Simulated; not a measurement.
**Geometry relaxation, with input and output: Ta₂N (part 1 of 2)**

The run: geometry relaxation of Ta₂N (P-31m, 9 atoms in the cell). Method and program: DFT LDA, scalar-relativistic, plane waves, PAW, no spin polarisation.

The structure derives from a Materials Project entry.

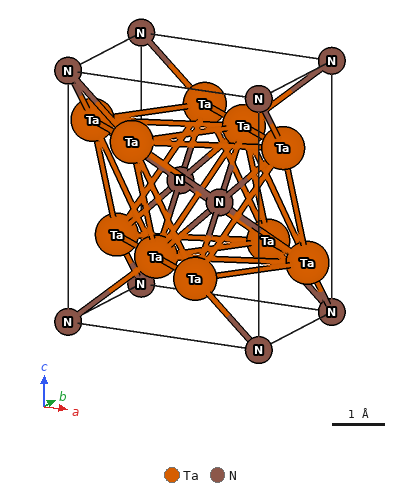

Figure 1. The input geometry (ball-and-stick view of the cell of the calculation, seen slightly off an axis). An atom can appear more than once, as a periodic image. Near neighbours in the periodic cell (some may lie outside the picture): Ta has 3 N at 2.15 to 2.16 Å and 12 Ta at 3.00 to 3.07 Å; N has 6 Ta at 2.15 to 2.16 Å.

Summary:

```json
{"quantity": "outcome", "value": "converged"}
{"quantity": "space group (tolerance 0.01 Å)", "value": "P-31m (162)"}
{"quantity": "electrons treated", "value": "93"}
{"quantity": "free energy", "value": "−59227.1746 eV"}
{"quantity": "Fermi energy", "value": "20.261 eV"}
{"quantity": "gap on the k-point mesh", "value": "none (metallic)"}
{"quantity": "pressure", "value": "−0.11 GPa"}
{"quantity": "final volume", "value": "115.65 Å³"}
{"quantity": "largest force (length of the vector) at the end", "value": "0.021 eV/Å"}
{"quantity": "final cell", "value": "a = 5.233 Å, b = 5.233 Å, c = 4.877 Å, α = 90.00°, β = 90.00°, γ = 120.00°"}
{"quantity": "hardware", "value": "2 threads of Oxide Virtual Turin-like (Zen 5), 32 GiB of memory available, shared host"}
{"quantity": "wall time", "value": "39 s (CPU time 75 s)"}
{"quantity": "peak memory", "value": "0.51 GiB"}
```

Spin–orbit coupling is left out, which matters for Ta. The cell holds an odd number of electrons but the run has no spin polarisation.

Input file:
```yaml
crystal:
  lattice:
    - [5.2965720514, 0.0, 0.0]
    - [-2.6482860257, 4.5869659495, 0.0]
    - [0.0, 0.0, 4.9391825701]
  atoms:
    - { symbol: Ta, position: [0.66636167, 0.66636167, 0.75361826] }
    - { symbol: Ta, position: [0.0, 0.33363833, 0.75361826] }
    - { symbol: Ta, position: [0.33363833, 0.0, 0.75361826] }
    - { symbol: Ta, position: [0.33363833, 0.33363833, 0.24638174] }
    - { symbol: Ta, position: [0.0, 0.66636167, 0.24638174] }
    - { symbol: Ta, position: [0.66636167, 0.0, 0.24638174] }
    - { symbol: "N", position: [0.66666667, 0.33333333, 0.5] }
    - { symbol: "N", position: [0.33333333, 0.66666667, 0.5] }
    - { symbol: "N", position: [0.0, 0.0, 0.0] }
basis:
  ecutwfc: 420
kpoints:
  mp_grid: { grid: [6, 6, 4] }
hamiltonian:
  xc: lda
scf:
  occupations: { method: gaussian, width: 0.1 }
output:
  forces: true
  stress: true
  eigenvalues: true
relax:
  adjacent_minimum: "off"
  f_tol: 0.05
  max_steps: 80
  cell: { stress_tol: 0.5 }
```

Command:
```bash
dft run input.yaml --threads 2 --pin off --max-ram 6144MiB --backend cpu --events-out ev --progress --plain --runs-dir out
```

The program's output:
```
Engine: dft, x86_64-unknown-linux-gnu
Pseudopotentials: kind: paw
Pseudopotential: Ta, paw, valence charge 13, recommended cutoff 420 eV (normal), Ta.paw
Pseudopotential: N, paw, valence charge 5, recommended cutoff 420 eV (normal), N.paw
Functional definition: SPW92
  exchange = slater_x
  correlation = pw_c
Crystal: 9 atoms, lattice volume = 119.998 Å³
Basis set: ecut = 420 eV, 2351 PW (Γ)
Bands: 56, of which v1, the nominal top of the filled ones, is band 47 counted from 1 (46 counted from 0)
Symmetry: 12 space group operations
Space group: P-31m (ITA 162), of the structure as read, at distance tolerance 4.9e-5 Å
k-points: 24 of 144
Non-local potential: Ta, projectors of the file, l = 0: 3, l = 1: 2, l = 2: 2, l = 3: 1
Non-local potential: N, projectors of the file, l = 0: 2, l = 1: 2, l = 2: 1
PAW form: soft (Blöchl's): semilocal exchange-correlation on the pseudo side does not see the compensation charge
PAW frozen core: Ta, regenerated for the run's functional, and the local potential with it (the file was generated under x = pbe(κ = 0.804, μ = 0.2195149727645171), c = pbe(β = 0.06672455060314922))
PAW frozen core: N, regenerated for the run's functional, and the local potential with it (the file was generated under x = pbe(κ = 0.804, μ = 0.2195149727645171), c = pbe(β = 0.06672455060314922))
PAW one-centre angular grid: Ta, 590 points (default); XC on 64 Gauss nodes
PAW one-centre angular grid: N, 110 points (default); XC on 64 Gauss nodes
Initial density: superposition of atomic densities (neutral atoms: chi_scale 0, normalization atom), corrected by the library's trained network
Initial wavefunctions: pseudopotential atomic-orbital guess
Functional: x = slater, c = lda
SCF iter   1: F=—  HF=-59227.038717 eV  |F-HF|=—  |Δ(HF+E_count)|=         —  Δρ=9.14e-3  dr2=8.95e-2  ethr=1.77e-3  ⟨swp⟩=6.2  Hψ=5281  notcnv=0
preconditioner: auto → Kerker (q_TF=auto, 2.615 Å⁻¹)  [metal: Δε(μ)=0.017 eV  Ē_g=7.805 eV  σ=0.100 eV  W_gap=0.10  n_scr=28 (ndim 8)  ℏωp=22.7 eV  f_vac=0.000  D(μ)=2.39/eV (n_scr^D=20)]
SCF iter   2: F=—  HF=-59227.022424 eV  |F-HF|=—  |Δ(HF+E_count)|=   1.63e-2  Δρ=4.84e-3  dr2=2.51e-2  ethr=9.63e-5  ⟨swp⟩=2.0  Hψ=1900  notcnv=0
SCF iter   3: F=—  HF=-59227.017418 eV  |F-HF|=—  |Δ(HF+E_count)|=   5.01e-3  Δρ=1.93e-3  dr2=5.20e-3  ethr=2.70e-5  ⟨swp⟩=2.1  Hψ=1528  notcnv=0
SCF iter   4: F=—  HF=-59227.016034 eV  |F-HF|=—  |Δ(HF+E_count)|=   1.38e-3  Δρ=3.67e-4  dr2=2.18e-4  ethr=5.59e-6  ⟨swp⟩=2.0  Hψ=1809  notcnv=0
SCF iter   5: F=—  HF=-59227.015981 eV  |F-HF|=—  |Δ(HF+E_count)|=   5.34e-5  Δρ=8.92e-5  dr2=7.98e-6  ethr=2.34e-7  ⟨swp⟩=2.0  Hψ=1753  notcnv=0
SCF iter   6: F=—  HF=-59227.015979 eV  |F-HF|=—  |Δ(HF+E_count)|=   2.03e-6  Δρ=3.58e-5  dr2=1.54e-6  ethr=8.58e-9  ⟨swp⟩=2.0  Hψ=1819  notcnv=0
SCF iter   7: F=-59227.015978 eV  HF=-59227.015978 eV  |F-HF|=4.77e-8  |Δ(HF+E_count)|=   3.79e-7  Δρ=8.39e-6  dr2=8.14e-8  ethr=1.08e-10  ⟨swp⟩=10.2  Hψ=6358  notcnv=0
SCF 1 converged in 7 iterations: F = -59227.015978 eV  dr2 = 8.14e-8
  greatest PAW one-centre occupation: 1.000 electrons in one spin orbital (limit 2), on the Ta atom at site 3 (counted from 0), in its partial waves of l = 0
relax step   1: F+E_penalty+E_count = -59227.01597834 eV  Δ(F+E_penalty+E_count) = +0.000e0 eV  max|allowed force component| = 1.493e-1 eV/Å  Δτ_max = 0.0000 Å  P = -11.051 GPa  Ω = 119.998 Å³  (7 SCF iters, dr2 threshold 1.00e-7 eV, accepted)
Crystal: 9 atoms, lattice volume = 111.405 Å³
Basis set: ecut = 420 eV, 2159 PW (Γ)
Initial density: handed on by an earlier stage of this run
Initial wavefunctions: those handed on with the density
iter 1 solved again at ethr=1.13e-4 eV; its pass at ethr=3.10e-3 eV (dr2=1.06e-1 eV) is discarded
SCF iter   1: F=—  HF=-59227.025736 eV  |F-HF|=—  |Δ(HF+E_count)|=         —  Δρ=8.77e-3  dr2=1.07e-1  ethr=1.13e-4  ⟨swp⟩=1.4  Hψ=6981  notcnv=0
preconditioner: auto → Kerker (q_TF=auto, 2.647 Å⁻¹)  [metal: Δε(μ)=0.084 eV  Ē_g=8.298 eV  σ=0.100 eV  W_gap=0.42  n_scr=28 (ndim 8)  ℏωp=23.6 eV  f_vac=0.000  D(μ)=1.75/eV (n_scr^D=8)]
SCF iter   2: F=—  HF=-59227.006375 eV  |F-HF|=—  |Δ(HF+E_count)|=   1.94e-2  Δρ=3.17e-3  dr2=2.64e-2  ethr=1.13e-4  ⟨swp⟩=2.0  Hψ=1745  notcnv=0
SCF iter   3: F=—  HF=-59227.001519 eV  |F-HF|=—  |Δ(HF+E_count)|=   4.86e-3  Δρ=1.36e-3  dr2=5.99e-3  ethr=2.84e-5  ⟨swp⟩=2.0  Hψ=1574  notcnv=0
SCF iter   4: F=—  HF=-59226.999859 eV  |F-HF|=—  |Δ(HF+E_count)|=   1.66e-3  Δρ=2.35e-4  dr2=1.29e-4  ethr=6.44e-6  ⟨swp⟩=2.4  Hψ=1901  notcnv=0
SCF iter   5: F=—  HF=-59226.999852 eV  |F-HF|=—  |Δ(HF+E_count)|=   7.05e-6  Δρ=1.59e-4  dr2=2.40e-5  ethr=1.39e-7  ⟨swp⟩=2.0  Hψ=1890  notcnv=0
SCF iter   6: F=—  HF=-59226.999846 eV  |F-HF|=—  |Δ(HF+E_count)|=   5.71e-6  Δρ=2.93e-5  dr2=9.72e-7  ethr=2.58e-8  ⟨swp⟩=2.0  Hψ=1867  notcnv=0
SCF iter   7: F=-59226.999846 eV  HF=-59226.999846 eV  |F-HF|=2.26e-8  |Δ(HF+E_count)|=   2.55e-7  Δρ=5.98e-6  dr2=3.85e-8  ethr=9.68e-10  ⟨swp⟩=6.7  Hψ=5330  notcnv=0
SCF 2 converged in 7 iterations: F = -59226.999846 eV  dr2 = 3.85e-8
  greatest PAW one-centre occupation: 1.000 electrons in one spin orbital (limit 2), on the Ta atom at site 4 (counted from 0), in its partial waves of l = 0
relax step   2: F+E_penalty+E_count = -59226.99984588 eV  Δ(F+E_penalty+E_count) = +1.613e-2 eV  max|allowed force component| = 4.640e-1 eV/Å  Δτ_max = 0.0153 Å  P = +12.856 GPa  Ω = 111.405 Å³  energy of the carried Pulay correction = +1.914e-2 eV  (7 SCF iters, dr2 threshold 9.00e-7 eV, rejected (line search))
Crystal: 9 atoms, lattice volume = 115.826 Å³
Basis set: ecut = 420 eV, 2255 PW (Γ)
iter 1 solved again at ethr=1.24e-4 eV; its pass at ethr=3.10e-3 eV (dr2=1.15e-1 eV) is discarded
SCF iter   1: F=—  HF=-59227.208659 eV  |F-HF|=—  |Δ(HF+E_count)|=         —  Δρ=6.26e-3  dr2=1.16e-1  ethr=1.24e-4  ⟨swp⟩=1.2  Hψ=6552  notcnv=0
preconditioner: auto → Kerker (q_TF=auto, 2.630 Å⁻¹)  [metal: Δε(μ)=0.073 eV  Ē_g=8.061 eV  σ=0.100 eV  W_gap=0.37  n_scr=28 (ndim 8)  ℏωp=23.1 eV  f_vac=0.000  D(μ)=2.66/eV (n_scr^D=20)]
SCF iter   2: F=—  HF=-59227.191314 eV  |F-HF|=—  |Δ(HF+E_count)|=   1.73e-2  Δρ=3.26e-3  dr2=4.33e-2  ethr=1.24e-4  ⟨swp⟩=2.0  Hψ=1515  notcnv=0
SCF iter   3: F=—  HF=-59227.180861 eV  |F-HF|=—  |Δ(HF+E_count)|=   1.05e-2  Δρ=1.62e-3  dr2=5.89e-3  ethr=4.66e-5  ⟨swp⟩=2.0  Hψ=1691  notcnv=0
SCF iter   4: F=—  HF=-59227.179341 eV  |F-HF|=—  |Δ(HF+E_count)|=   1.52e-3  Δρ=2.84e-4  dr2=1.27e-4  ethr=6.34e-6  ⟨swp⟩=2.0  Hψ=1880  notcnv=0
SCF iter   5: F=—  HF=-59227.179320 eV  |F-HF|=—  |Δ(HF+E_count)|=   2.06e-5  Δρ=9.18e-5  dr2=1.12e-5  ethr=1.36e-7  ⟨swp⟩=2.0  Hψ=1833  notcnv=0
SCF iter   6: F=—  HF=-59227.179317 eV  |F-HF|=—  |Δ(HF+E_count)|=   3.10e-6  Δρ=3.82e-5  dr2=1.58e-6  ethr=1.20e-8  ⟨swp⟩=2.0  Hψ=1879  notcnv=0
SCF iter   7: F=—  HF=-59227.179317 eV  |F-HF|=—  |Δ(HF+E_count)|=   2.07e-7  Δρ=7.12e-6  dr2=1.00e-7  ethr=1.70e-9  ⟨swp⟩=2.0  Hψ=1869  notcnv=0
SCF iter   8: F=-59227.179317 eV  HF=-59227.179317 eV  |F-HF|=2.04e-9  |Δ(HF+E_count)|=   2.60e-8  Δρ=1.12e-6  dr2=2.79e-9  ethr=9.68e-12  ⟨swp⟩=4.5  Hψ=5866  notcnv=0
SCF 3 converged in 8 iterations: F = -59227.179317 eV  dr2 = 2.79e-9
  greatest PAW one-centre occupation: 1.000 electrons in one spin orbital (limit 2), on the Ta atom at site 5 (counted from 0), in its partial waves of l = 0
relax step   3: F+E_penalty+E_count = -59227.17931698 eV  Δ(F+E_penalty+E_count) = -1.633e-1 eV  max|allowed force component| = 7.568e-2 eV/Å  Δτ_max = 0.0098 Å  P = -0.422 GPa  Ω = 115.826 Å³  energy of the carried Pulay correction = +9.118e-3 eV  (8 SCF iters, accepted)
Crystal: 9 atoms, lattice volume = 115.650 Å³
iter 1 solved again at ethr=3.69e-6 eV; its pass at ethr=3.10e-3 eV (dr2=3.43e-3 eV) is discarded
SCF iter   1: F=—  HF=-59227.183339 eV  |F-HF|=—  |Δ(HF+E_count)|=         —  Δρ=9.67e-4  dr2=3.35e-3  ethr=3.69e-6  ⟨swp⟩=2.1  Hψ=6040  notcnv=0
preconditioner: auto → Kerker (q_TF=auto, 2.631 Å⁻¹)  [metal: Δε(μ)=0.009 eV  Ē_g=8.065 eV  σ=0.100 eV  W_gap=0.05  n_scr=28 (ndim 8)  ℏωp=23.2 eV  f_vac=0.000  D(μ)=2.41/eV (n_scr^D=20)]
SCF iter   2: F=—  HF=-59227.182844 eV  |F-HF|=—  |Δ(HF+E_count)|=   4.95e-4  Δρ=5.87e-4  dr2=1.32e-3  ethr=3.60e-6  ⟨swp⟩=1.3  Hψ=1352  notcnv=0
SCF iter   3: F=—  HF=-59227.182458 eV  |F-HF|=—  |Δ(HF+E_count)|=   3.86e-4  Δρ=2.08e-4  dr2=9.52e-5  ethr=1.42e-6  ⟨swp⟩=2.0  Hψ=1685  notcnv=0
SCF iter   4: F=—  HF=-59227.182429 eV  |F-HF|=—  |Δ(HF+E_count)|=   2.91e-5  Δρ=6.67e-5  dr2=1.17e-5  ethr=1.02e-7  ⟨swp⟩=2.0  Hψ=1884  notcnv=0
SCF iter   5: F=—  HF=-59227.182427 eV  |F-HF|=—  |Δ(HF+E_count)|=   1.57e-6  Δρ=4.08e-5  dr2=6.31e-6  ethr=1.26e-8  ⟨swp⟩=2.0  Hψ=1997  notcnv=0
SCF iter   6: F=—  HF=-59227.182426 eV  |F-HF|=—  |Δ(HF+E_count)|=   1.48e-6  Δρ=1.55e-5  dr2=9.06e-7  ethr=6.78e-9  ⟨swp⟩=2.0  Hψ=1599  notcnv=0
SCF iter   7: F=-59227.182426 eV  HF=-59227.182426 eV  |F-HF|=1.80e-8  |Δ(HF+E_count)|=   2.23e-7  Δρ=3.31e-6  dr2=2.34e-8  ethr=9.68e-10  ⟨swp⟩=6.2  Hψ=4757  notcnv=0
SCF 4 converged in 7 iterations: F = -59227.182426 eV  dr2 = 2.34e-8
relax step   4: F+E_penalty+E_count = -59227.18242565 eV  Δ(F+E_penalty+E_count) = -3.109e-3 eV  max|allowed force component| = 1.821e-2 eV/Å  Δτ_max = 0.0057 Å  P = +0.005 GPa  Ω = 115.650 Å³  energy of the carried Pulay correction = +9.510e-3 eV  (7 SCF iters, dr2 threshold 9.00e-7 eV, accepted)
Initial wavefunctions: pseudopotential atomic-orbital guess (no wavefunctions were taken with the density)
iter 1 solved again at ethr=5.79e-8 eV; its pass at ethr=3.10e-3 eV (dr2=5.38e-5 eV) is discarded
SCF iter   1: F=—  HF=-59227.174572 eV  |F-HF|=—  |Δ(HF+E_count)|=         —  Δρ=1.69e-4  dr2=5.34e-6  ethr=5.79e-8  ⟨swp⟩=4.0  Hψ=9000  notcnv=0
preconditioner: auto → Kerker (q_TF=auto, 2.631 Å⁻¹)  [metal: Δε(μ)=0.009 eV  Ē_g=8.067 eV  σ=0.100 eV  W_gap=0.05  n_scr=28 (ndim 8)  ℏωp=23.2 eV  f_vac=0.000  D(μ)=2.42/eV (n_scr^D=20)]
SCF iter   2: F=—  HF=-59227.174574 eV  |F-HF|=—  |Δ(HF+E_count)|=   1.54e-6  Δρ=8.43e-5  dr2=1.11e-6  ethr=5.74e-9  ⟨swp⟩=2.0  Hψ=1832  notcnv=0
SCF iter   3: F=—  HF=-59227.174574 eV  |F-HF|=—  |Δ(HF+E_count)|=   3.44e-7  Δρ=2.42e-5  dr2=8.55e-8  ethr=1.19e-9  ⟨swp⟩=1.0  Hψ=1345  notcnv=0
SCF iter   4: F=-59227.174574 eV  HF=-59227.174574 eV  |F-HF|=1.20e-9  |Δ(HF+E_count)|=   2.94e-8  Δρ=9.77e-7  dr2=1.44e-9  ethr=9.68e-12  ⟨swp⟩=6.2  Hψ=5304  notcnv=0
SCF 5 converged in 4 iterations: F = -59227.174574 eV  dr2 = 1.44e-9
relax step   5: F+E_penalty+E_count = -59227.17457419 eV  Δ(F+E_penalty+E_count) = +7.851e-3 eV  max|allowed force component| = 1.815e-2 eV/Å  Δτ_max = 0.0000 Å  P = -0.105 GPa  Ω = 115.650 Å³  stress off target by 1.35e-1 GPa  SCF on the basis re-selected at this cell (its energy is not comparable with the rows above)  (4 SCF iters)
```

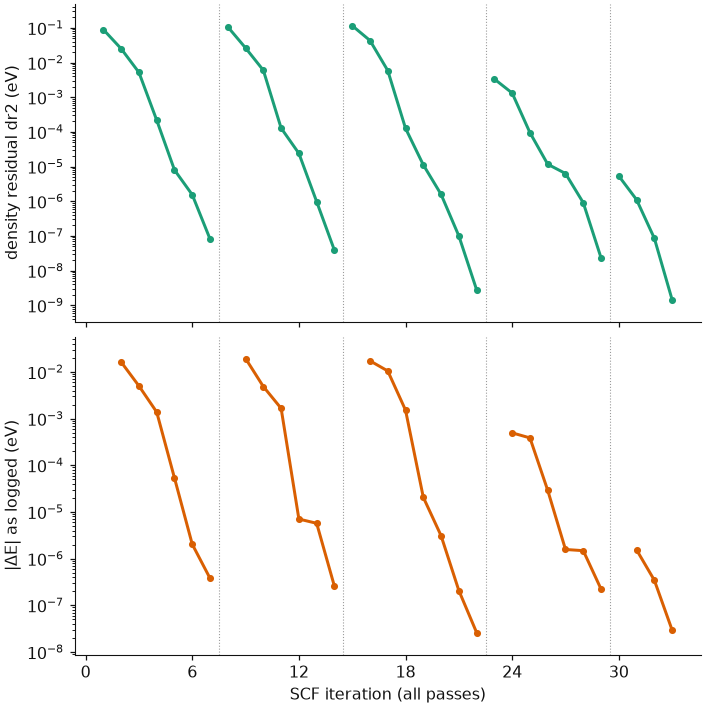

Figure 2. Convergence of the self-consistent field: density residual dr2 and size of the energy change against the SCF iteration. The dotted lines part the SCF passes of the relaxation: geometry steps, rejected trials and re-solves on a re-selected basis. The 5 passes take 4 to 8 iterations each, 33 in all.

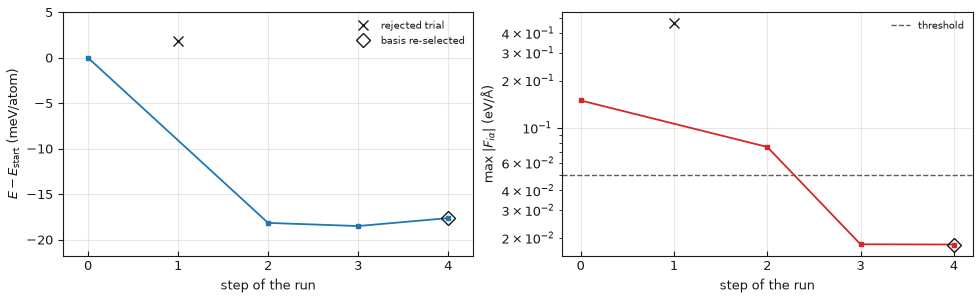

Figure 3. Progress of the relaxation, step by step (the first geometry is step 0 here and step 1 in the log).
